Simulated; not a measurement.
Band edges of ZrSe3 in space group P2_1/m.

The calculation's input:

```yaml
crystal:
  lattice:
    - [5.4109, 0.0, 0.0]
    - [0.0, 3.7488, 0.0]
    - [-1.22942091, 0.0, 9.36363499]
  atoms:
    - { symbol: Zr, position: [0.285, 0.25, 0.656] }
    - { symbol: Zr, position: [0.715, 0.75, 0.344] }
    - { symbol: Se, position: [0.762, 0.25, 0.554] }
    - { symbol: Se, position: [0.238, 0.75, 0.446] }
    - { symbol: Se, position: [0.456, 0.25, 0.174] }
    - { symbol: Se, position: [0.544, 0.75, 0.826] }
    - { symbol: Se, position: [0.888, 0.25, 0.169] }
    - { symbol: Se, position: [0.112, 0.75, 0.831] }
basis:
  ecutwfc: 420
kpoints:
  mp_grid: { grid: [8, 10, 4] }
hamiltonian:
  xc: pbe
scf:
  occupations: { method: gaussian, width: 0.05 }
output:
  forces: true
  eigenvalues: true
  eigenstates:
    nscf_kmesh: { grid: [16, 22, 10] }
    top_band: c6
    de_dk: true
    localisation: true
  stress: true
checkpoint:
  write: ck
  compress: false
  write_wavefunctions: false
  write_every: 100000
```

Run with:

```sh
dft run input.yaml --threads 2 --pin off --max-ram 5120MiB --backend cpu --events-out ev --progress --plain --runs-dir out
```

All numbers here come from DFT PBE, scalar-relativistic, plane waves, PAW; levels and slopes on a dense k mesh at the converged density. No spin polarisation. k mesh for the levels: 16×22×10. Cell and positions as given, without relaxation (residual pressure 3 GPa, largest force 0.4 eV/Å).

Masses come from a second pass at points close to the extrema; at the energies drawn a band may no longer be parabolic.

The gap is indirect, 0.37 eV at this level of theory (semilocal functionals give gaps that are too small, and can reorder valleys that lie close). Another valley lies within 0.05 eV of an edge.

Valence band: two equivalent maxima on the Y–Γ line, principal masses 0.19, 1.85 and 3.00 mₑ. Band 60 forms the valence edge; band 59 begins 0.10 eV lower (at Γ). The surfaces also take in Γ and B, where this band lies 0.01 and 0.10 eV below its edge, so they needn't be separate pockets.
Conduction band: two equivalent minima on the C–Y line, principal masses 0.13, 1.48 and 5.28 mₑ; one minimum at A, 0.03 eV above the edge, principal masses 0.20, 2.18 and 2.44 mₑ; one minimum at B, 0.21 eV above the edge, principal masses 0.32, 0.88 and 3.69 mₑ. Band 61 forms the conduction edge; band 62 begins 0.23 eV higher. The surfaces also take in Y, C and E, where this band lies 0.01, 0.25 and 0.26 eV above its edge, so they needn't be separate pockets.

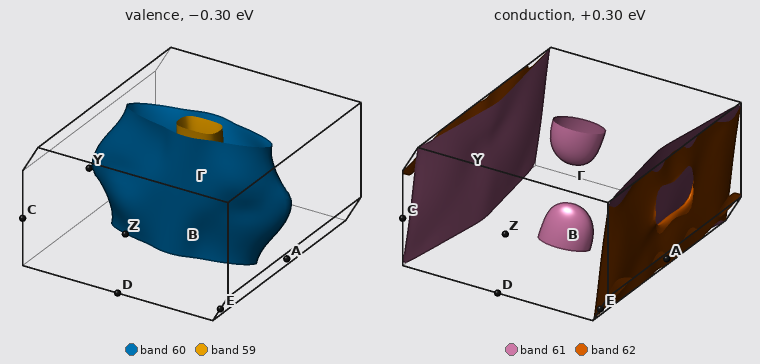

Constant-energy surfaces near the two band edges, measured from each edge.

Where one band's surface lies inside another's, the outer one hides all or part of it.

Spin-orbit coupling, left out here, can change the gap, its kind, the place of the band edges and the masses, since the compound holds Zr and Se.

Cost: 2.5 min on 2 threads of Intel(R) Xeon(R) 6975P-C (Granite Rapids) (shared host), peak memory 4.8 GiB.
